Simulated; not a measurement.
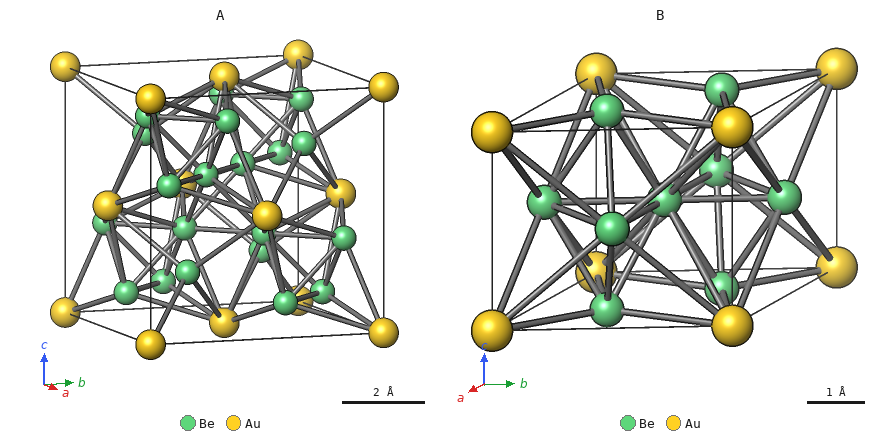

Two structures of Be5Au, each relaxed to rest (conventional cells in solid outline, small ones repeated, not to one scale). Method: DFT PBE, scalar-relativistic, plane waves, PAW, without spin polarisation.

Question: Describe A and B.

Answer: A: 24 atoms a cell on a face-centred cubic lattice, F-43m. B: CaCu₅ type, P6/mmm.

Question: What is the energy order of the two?

Answer: A is lower, by 45 meV/atom at this level of theory (energies at zero smearing). Volumes: A 9.5, B 9.6 Å³/atom.

One or both may be structure types tried for this composition rather than known phases.

Of two timed runs behind this (PBE cell relaxation), the shorter needed 22 s of wall time and the longer 40 s, on one thread of Arm Neoverse V2 or Intel Xeon Platinum 8259CL (Skylake/Cascade Lake). Shared hosts; development build.
